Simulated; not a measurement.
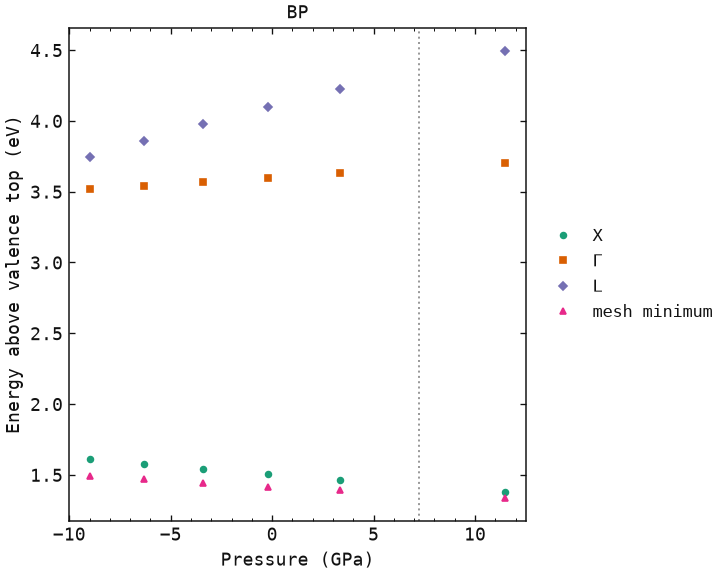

Lowest conduction level at each named k point, counted from the valence-band top at Γ, and the lowest one over the whole k mesh (the mesh minimum, which lies off these points). One run is left out (dotted line).

System: zincblende BP, space group F-43m (No. 216), 2 atoms in the primitive cell. The cell is scaled uniformly. Method: r2SCAN, all-electron LAPW, no spin polarisation, no spin-orbit coupling, 10×10×10 k mesh.

```
pressure  X (eV)  Γ (eV)  L (eV)  mesh minimum (eV)  volume (Å³/atom)
−9.0 GPa    1.61    3.52    3.74               1.49             12.38
−6.3 GPa    1.58    3.54    3.86               1.47             12.15
−3.4 GPa    1.54    3.57    3.98               1.44             11.92
−0.2 GPa    1.50    3.60    4.10               1.42             11.68
 3.3 GPa    1.47    3.63    4.23               1.39             11.45
11.5 GPa    1.38    3.70    4.50               1.33             10.98
```

Q: Fill in the row for 7.2 GPa.

A: Fits through the other points give 1.42 eV at X (a straight line), 3.66 eV at Γ (a straight line), 4.36 eV at L (a parabola) and 1.36 eV at the mesh minimum (a straight line). The run itself gives 1.42, 3.66, 4.36 and 1.36 eV, within 0.01 eV of the estimates.

Q: What are the pressure coefficients?

A: Straight lines through the points have slopes of −11 at X, +9 at Γ, +37 at L and −8 at the mesh minimum (meV per GPa).

LDA, GGA and most meta-GGA functionals understate gaps. The lowest empty level at Γ is threefold here, not the s-like one.

Wall-clock times with 2 atoms in the input: r2SCAN band structure, 9.5 s on one thread of Arm Neoverse V1; r2SCAN single point (6 runs), 12 s each on one thread of Arm Neoverse N1. Launch command: `dft run input.yaml --threads 1 --pin off --max-ram 3072MiB --backend cpu --events-out ev --progress --plain --runs-dir out`. Each time covers all that its run computed. The hosts were shared, so the times are rough. The program was a development build.
